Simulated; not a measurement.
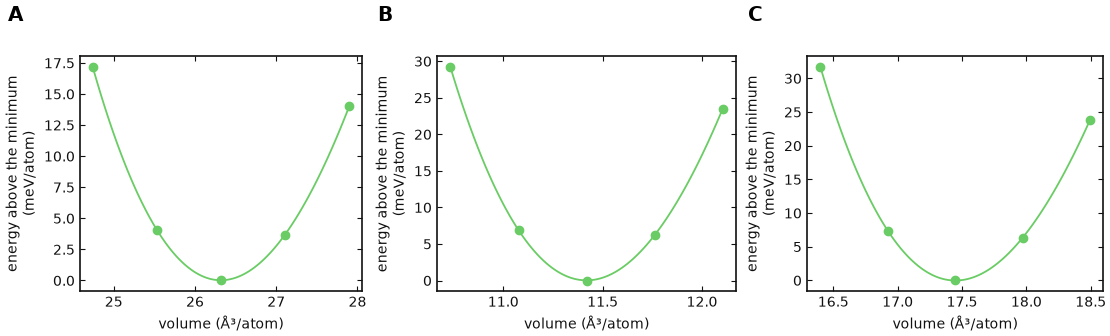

Each panel shows the energy above the minimum against volume for one of these solids: AgAu₃, I4/mmm (No. 139); Sr₃AsN, Pm-3m (No. 221); TiHgO₃, R-3c (No. 167).

How it was computed, with an electronic-structure code: third-order Birch-Murnaghan fit to density functional energies at scaled volumes of the given relaxed cell, shape and atoms relaxed at each volume (as far as symmetry leaves them free); energies count from the fitted minimum; plane waves with PAW datasets, Γ-centred k mesh. Level: r2SCAN, no spin polarisation.

Q: Which panel belongs to which solid?

A: A is Sr₃AsN (energy above the minimum from 0.0 meV/atom to 17.2 meV/atom, V0 26.32 Å³/atom, B0 52.3 GPa); B is TiHgO₃ (energy above the minimum from 0.0 meV/atom to 29.2 meV/atom, V0 11.42 Å³/atom, B0 203 GPa); C is AgAu₃ (energy above the minimum from 0.0 meV/atom to 31.7 meV/atom, V0 17.45 Å³/atom, B0 140 GPa).

For Sr₃AsN, limits of the calculation: a crossing between the sampled k points may be missed.

Run times: 15 of the runs behind this (inputs of 4 to 10 atoms) needed 4.7 s to 4.7 min of wall time each (median 23 s), on 1 to 2 threads (processor not recorded). The program was a development build.
